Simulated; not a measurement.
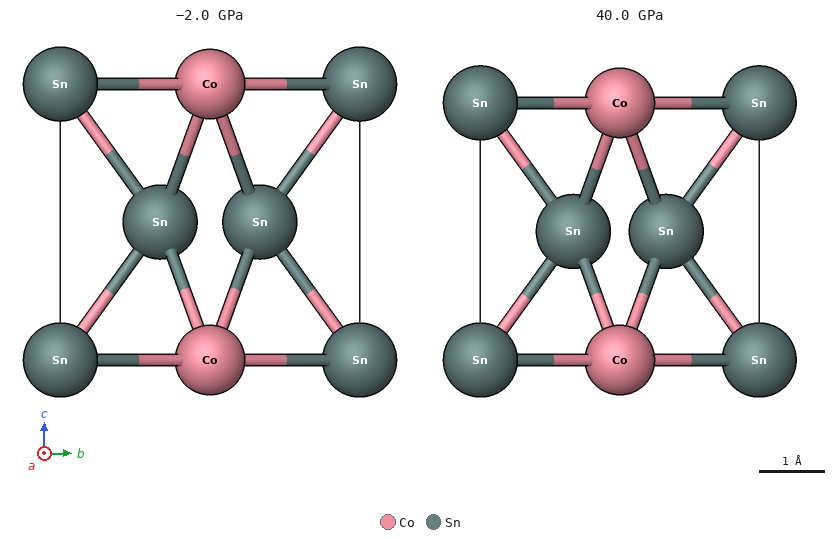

Solid CoSn (set up in P6/mmm), relaxed (cell and atoms) at several target pressures. The picture shows the first and the last member. The picture is a ball-and-stick view of the cell of the calculation, seen along the a axis.

Computed with an electronic-structure code: DFT PBE, scalar-relativistic, plane waves, PAW. Settings: plane-wave cutoff 420 eV; k-point mesh 12 × 12 × 8 at −2.0 to 20.0, 12 × 12 × 10 at 40.0 GPa; occupations gaussian; smearing width 0.1 eV; no spin polarisation; cell and atoms relaxed; force threshold 0.008 eV/Å.

```tsv
pressure (GPa)	volume (Å³/atom)	a (Å)	c (Å)
−2.0	17.407	5.325	4.254
0.0	17.129	5.297	4.230
2.0	?	?	?
5.0	16.527	5.234	4.180
10.0	16.023	5.180	4.137
20.0	15.224	5.093	4.067
40.0	14.086	4.962	3.964
```

> Estimate the missing row from the others, and compare with the calculation.

Murnaghan's form V = V₀(1 + B′P/B₀)^(−1/B′), with V₀ = 17.129 Å³ from the row at zero pressure, fits the other rows with B₀ = 129 GPa and B′ = 4.39 (largest miss 0.005 Å³). At 2.0 GPa it gives 17.129 × (1 + 4.39 × 2.0/129)^(−1/4.39) = 16.874 Å³ per atom. The calculation gives 16.870 Å³/atom (a = 5.269 Å, c = 4.209 Å). The estimate is 0.004 Å³/atom too high. From the first member to the last: Co–Co 2.662 → 2.481 Å, Co–Sn 2.662 → 2.481 Å, Co–Sn 2.624 → 2.445 Å.

The whole series:

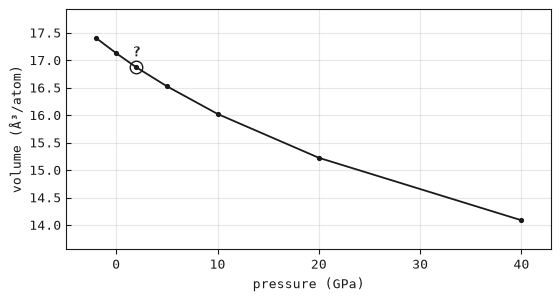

Cost: 7 of the runs behind this (inputs of 6 atoms) took 73 s to 2.2 min of wall time each (median 2 min), on one thread of AMD EPYC 7R32 (Zen 2) or Intel Xeon at 2.7 GHz. For example: PBE cell relaxation, 73 s. Launch command: `dft run input.yaml --threads 1 --pin off --max-ram 2560MiB --backend cpu --events-out ev --progress --plain --runs-dir out`. The hosts were shared with other jobs. The program was a development build.
